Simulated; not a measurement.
```xyz
4
Lattice="2.8740 0.0000 0.0000 0.0000 3.9626 0.0000 0.0000 0.0000 3.9493" Properties=species:S:1:pos:R:3 pbc="T T T"
Fe    0.0000    0.0000    0.0000
Fe    1.4370    1.9813    0.0000
Ni    0.0000    1.9813    1.9746
Ni    1.4370    0.0000    1.9746
```

Space group Cmmm; the calculation finds a residual pressure of about −15 GPa at this fixed cell; spin-polarised. Net moment 3.2 μB in the 2-atom cell of the calculation; not all magnetic orders were tried. The cell comes from a database of computed structures, not from a measurement.

Theory: DFT LDA, scalar-relativistic, plane waves, PAW.

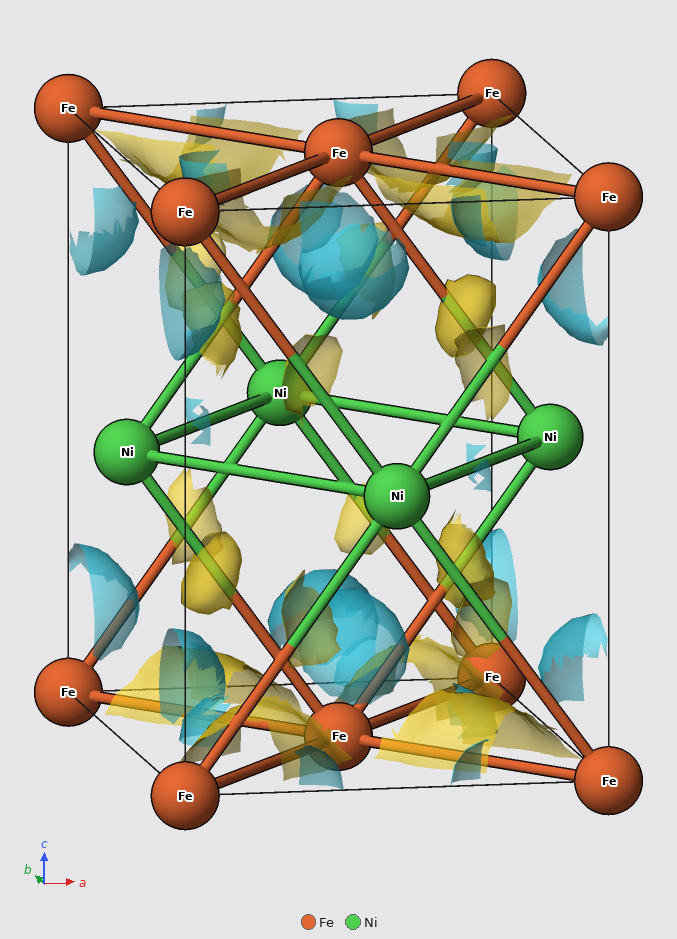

FeNi. Density of the crystal less the sum of free-atom densities: yellow surfaces at +0.015 and cyan ones at −0.015 e/Å³, in the conventional cell seen slightly off an axis (the regions close to the nuclei are left out). Cores are masked to 0.9 Å (Fe) and 0.8 Å (Ni).

The plotted fields are those of the smooth pseudo-waves, so they aren't physical inside the PAW spheres.

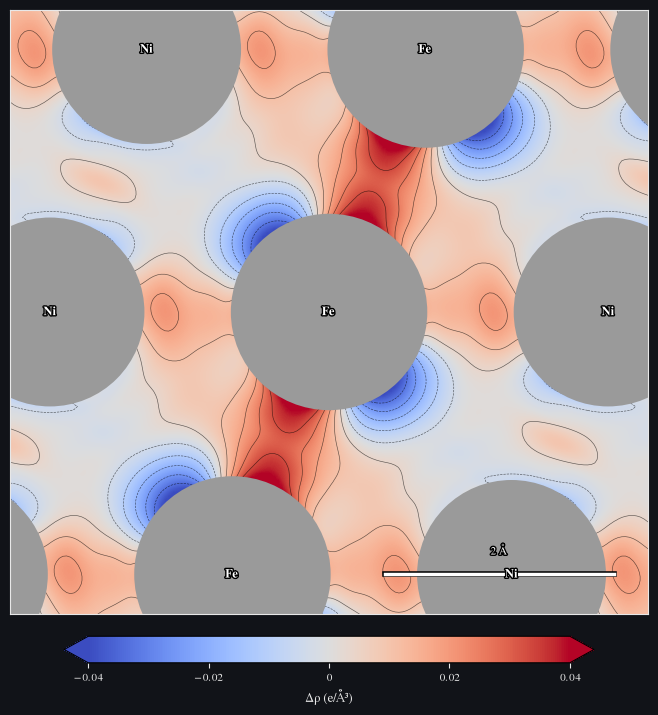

Second picture: a map on the (111) plane of the conventional cell, with grey discs over the atomic cores.

**Read the map: where is density gained and where lost?**

Fe–Ni (2.44 Å): Δρ is +0.016 e/Å³ at the midpoint.
- Fe–Fe (2.45 Å): Δρ is +0.03 e/Å³ at the midpoint.
- Ni–Ni (2.45 Å): Δρ is +0.010 e/Å³ at the midpoint.
- Over the whole cell, outside the masked cores, the largest gain lies at the edge of the masked core of Fe, and the largest loss lies there too, in other directions.
- The rearranged charge, half the integral of |Δρ|, is about 0.08 e an atom.
- Bader charges: Fe +0.18 and Ni −0.18 e. Among metals such charges hang on how the charge between the atoms is shared out.

Run time: the run behind this (2 atoms in its input) needed 53 s of wall time on 2 threads of Arm Neoverse N1, with a peak memory of 0.57 GiB. The command was `dft run input.yaml --threads 2 --pin off --max-ram 4096MiB --backend cpu --events-out ev --progress --plain --runs-dir out`. The host was shared, and the program was a development build.
